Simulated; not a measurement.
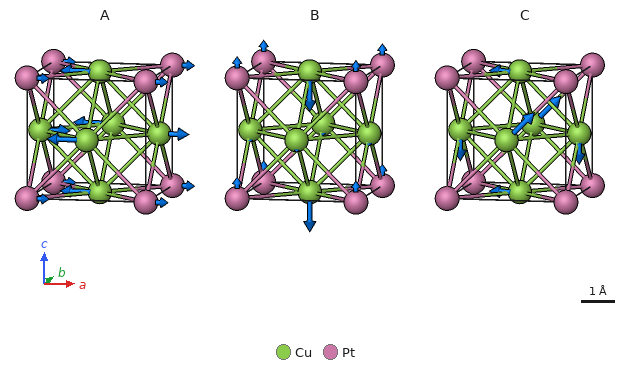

Three optical modes of a crystal of Cu3Pt at 1.02 times its rest volume at the zone centre, in no order (one member of each degenerate set). The blue arrows are the displacements of the atoms (eigenvector over the root of the mass), of arbitrary overall length and sign. A ball-and-stick model of the cell of the calculation, seen slightly off an axis.

Computed with DFT PBEsol, scalar-relativistic, plane waves, PAW. Set-up: plane-wave cutoff 420 eV; k-point mesh 12 × 12 × 12; occupations fermi dirac; smearing width 0.15 eV; no spin polarisation.

The frequencies depend somewhat on the k-mesh and the smearing.

**Order them from the lowest to the highest frequency (imaginary ones first).**

B (138 cm⁻¹), C (178 cm⁻¹), A (229 cm⁻¹). B, T₁u: All motion is along c; the kinetic energy is shared as Cu 69 %, Pt 31 %. C, T₂u: The Pt atoms stay at rest; atoms of one kind move against one another, with no net shift of their sublattice. A, T₁u: All motion is along a; the kinetic energy is shared as Cu 81 %, Pt 19 %. The crystal is metallic in this run.

The PBEsol phonon run behind this took 7.7 min on one thread of Arm Neoverse V2, with a peak memory of 2 GiB. Command: `dft run input.yaml --threads 1 --pin off --max-ram 3072MiB --backend cpu --events-out ev --progress --plain --runs-dir out`. The host was shared, so the time is rough. The program was a development build.
